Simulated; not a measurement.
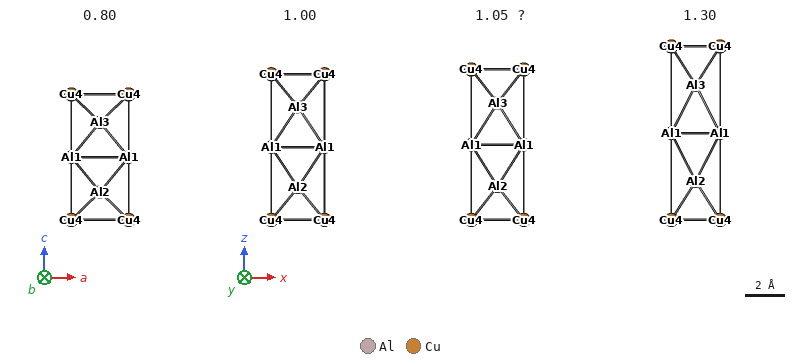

Energy scan for crystalline Al$_{3}$Cu (P4/mmm), in which the ratio of the cell's length along z to its lengths across, counted as 1 for the reference, is changed at fixed volume (a c/a path), with the atoms kept at their fractional coordinates. x, y and z are the Cartesian axes of the input. Style: ball-and-stick. Shown: the cell of the calculation, repeated 1 × 1 × 1 with one cell outlined, along the b axis.

All numbers below come from DFT r2SCAN, scalar-relativistic, plane waves, PAW. Set-up: plane-wave cutoff 500 eV; k-point mesh 18 × 18 × 8; occupations gaussian; smearing width 0.15 eV; no spin polarisation. Energies (free energies at the smearing named) are counted from the relaxed crystal.

| axial ratio over its reference value | energy change (meV/atom) |
| --- | --- |
| 0.80 | 90.9 |
| 0.85 | 65.6 |
| 0.92 | 25.7 |
| 0.96 | 7.1 |
| 1.00 | 0.0 |
| 1.05 | ? |
| 1.10 | 47.1 |
| 1.20 | 142.6 |
| 1.30 | 265.6 |

Estimate the missing energy from the other rows, and compare with the calculation.

Answer. A straight line between the two neighbours gives 23.6 meV/atom. A cubic through the four nearest rows (0.96, 1.00, 1.10, 1.20) gives, with Lagrange weights, (−0.2790)(7.1) + (0.8437)(0.0) + (0.4821)(47.1) + (−0.0469)(142.6) = 14.0 meV/atom. The calculation gives 13.8 meV/atom, so the cubic is 0.2 meV/atom too high and the straight line 9.8 meV/atom too high, as the curve bends upwards here.

The whole profile:

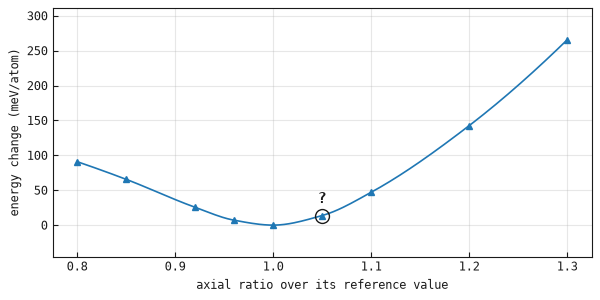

Cost: 9 of the runs behind this (r2SCAN single point; inputs of 4 atoms) took 8.6 to 13 s of wall time each (median 10 s), on one thread of AMD EPYC 9R45 (Zen 5). Launch command: `dft run input.yaml --threads 1 --pin off --max-ram 2560MiB --backend cpu --events-out ev --progress --plain --runs-dir out`. The hosts were shared, so the times are rough. The program was a development build.
